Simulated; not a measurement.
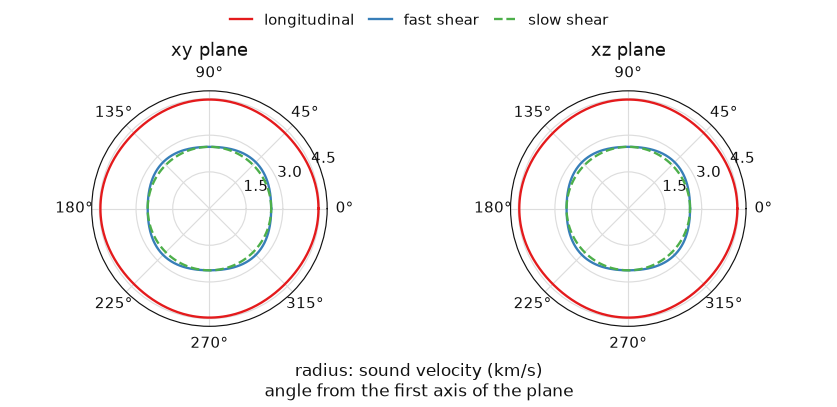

Figure. Sound velocities against the direction of travel in the xy and xz planes, from the elastic constants and the density for MgTe, space group Fm-3m (No. 225).

Along x the longitudinal wave runs at 4.46 km/s and the transverse ones at 2.52 and 2.52 km/s, the same along y and z; along x + y they run at 4.36, 2.68 and 2.52 km/s (density 4.8 g/cm³). Over all directions E runs from 76 to 84 GPa, a ratio of 1.10, so the solid is nearly isotropic. E is 84 GPa along x, y and z alike, and 76 GPa along the body diagonal x + y + z. The Hill averages are K = 49 GPa and G = 32 GPa; K/G = 1.54.

Computed with an electronic-structure code: plane-wave DFT, no spin polarisation; elastic constants in Voigt order on the axes of the given cell. Level: PBE.

k mesh 6×6×6; occupations fixed; potentials built-in PAW; wave cutoff 420 eV; density cutoff 1680 eV; program settings xc grid level 2, xc grid task forces.

Starting cell:
```
CELL_PARAMETERS angstrom
0.00000 2.97240 2.97240
2.97240 0.00000 2.97240
2.97240 2.97240 0.00000
ATOMIC_POSITIONS crystal
Te 0.50000 0.50000 0.50000
Mg 0.00000 0.00000 0.00000
```

The PBE elastic-constant run behind this (2 atoms in its input) took 4.8 s of wall time on 2 threads of Arm Neoverse V1, with a peak memory of 0.34 GiB. Command: `dft run input.yaml --threads 2 --pin off --max-ram 5632MiB --backend cpu --events-out ev --progress --plain --runs-dir out`. The host was shared, so the time is rough. The program was a development build.
